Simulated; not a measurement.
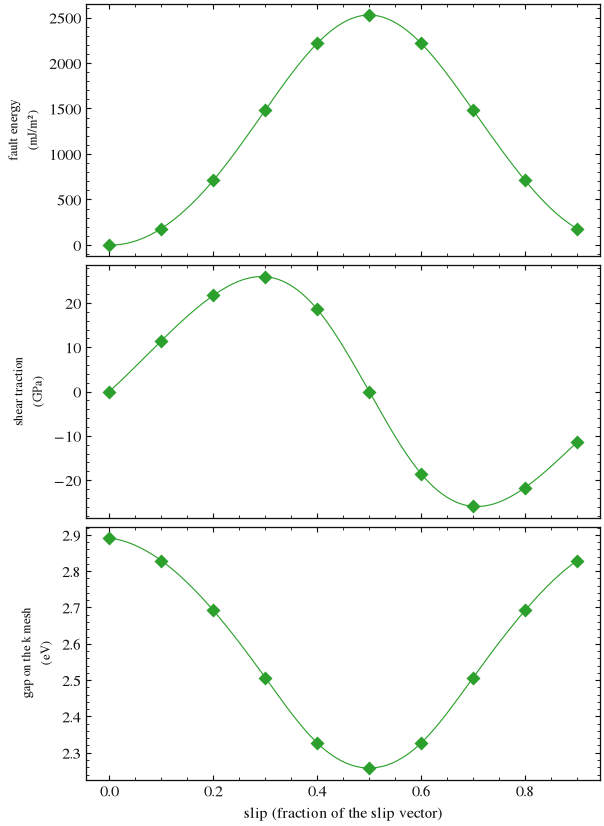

The picture above shows the fault energy, shear traction and gap on the k mesh against slip for AlGaN₂, space group P3m1 (No. 156).

Structure:
```xyz
8
Lattice="-3.1453 0.0000 0.0000 -1.5726 -2.7239 0.0000 0.0000 0.0000 10.1938" Properties=species:S:1:pos:R:3 pbc="T T T"
Al    0.0000    0.0000    3.5411
Al    0.0000    0.0000    8.6380
Ga   -3.1453   -1.8159    0.9820
Ga   -3.1453   -1.8159    6.0789
N    -3.1453   -1.8159    9.2116
N    -3.1453   -1.8159    4.1147
N     0.0000    0.0000    1.6497
N     0.0000    0.0000    6.7465
```

Computed with an electronic-structure code: rigid slide of a crystal across a plane by tilting cell vector c, one fault a cell, unrelaxed, by plane-wave density functional theory with PAW datasets, free energies less that of the undisturbed cell; scalar-relativistic. Level: LDA, no spin polarisation.

wave cutoff 420 eV; k mesh 8×8×3; occupations Gaussian; smearing width 0.05 eV; k shift (0, 0, 0) (mesh steps); start as given; height of the cut 0 (fraction of cell vector c); slip vector (1, 0) (multiples of cell vectors a and b).

The points at slip 0.6, 0.7, 0.8 and 0.9 follow from computed ones by symmetry.

How high is the barrier to slip, and is there a metastable fault?

The highest fault energy among the points, the barrier to rigid slip along this vector, is 2530 mJ/m² at slip 0.5; no local minimum, hence no metastable fault, shows among the points.

What does the shear traction do across the range?

It goes from 0.00 GPa at slip 0.0 to −11.44 GPa at 0.9, not monotonically, with a high of 25.93 GPa at 0.3 and a low of −25.93 GPa at 0.7.

Does the gap close anywhere in the range?

It stays open and runs from 2.891 eV at slip 0.0 to 2.829 eV at 0.9, with its least value, 2.258 eV, at 0.5.

What does the calculation give for the spacing at cut?

1.96 Å.

Note: odd k mesh can miss points on the zone edge; reference crystal is not relaxed.

Timing: 6 of the runs behind this (LDA single point; inputs of 8 atoms) took 3.1 to 19 s of wall time each (median 14 s), on 2 threads of AMD EPYC 7R43 (Zen 3). Launch command: `dft run input.yaml --threads 2 --pin off --max-ram 5120MiB --backend cpu --events-out ev --progress --plain --runs-dir out`. The hosts were shared, and the program was a development build.
